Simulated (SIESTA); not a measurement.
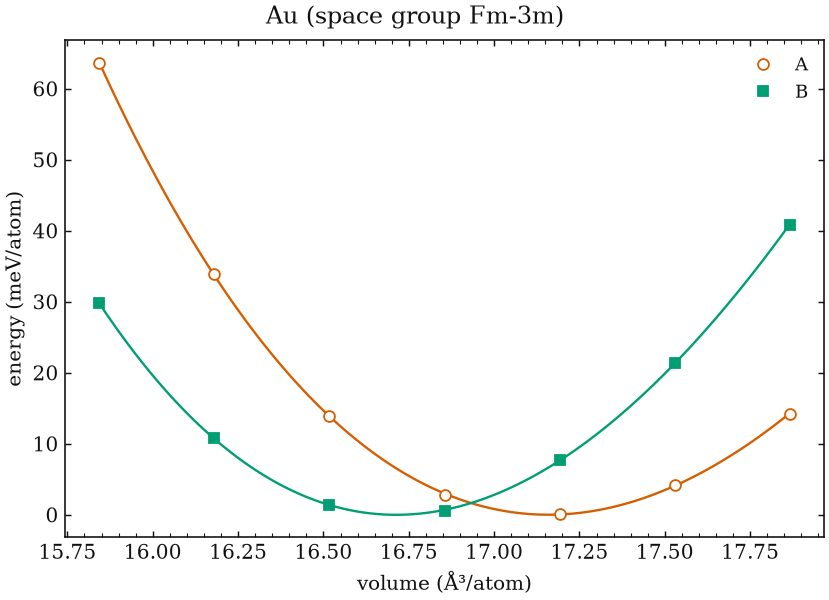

The figure shows the energy against volume, with one curve for each functional, for Au (space group Fm-3m). The labels are replaced by letters. In alphabetical order the cases are: LDA; PBEsol.

How it was computed, with SIESTA 5.4.2: DFT in numerical atomic orbitals with pseudopotentials, no spin polarisation; energies at scaled volumes of the given cell, shape and fractions fixed, counted from the fit's minimum, third-order Birch-Murnaghan fit. All runs: no spin polarisation.

- k mesh: 11×11×11
- occupations: Fermi–Dirac
- smearing width: 0.05 eV
- potentials: PseudoDojo 0.4 standard, converted to PSML, two zetas on semicore shells

> Which letter stands for which functional?

A: PBEsol; B: LDA.

Limits of the calculation: mulliken charges mean little with such far-reaching orbitals; short basis over semicore shells; spin-orbit coupling left out, heavy elements.

Run times: 16 timed runs behind this took 12 s to 2.1 min of wall time each (median 16 s), on one thread of AMD EPYC 7R43 (Zen 3) or Arm Neoverse V2. The hosts were shared with other jobs.
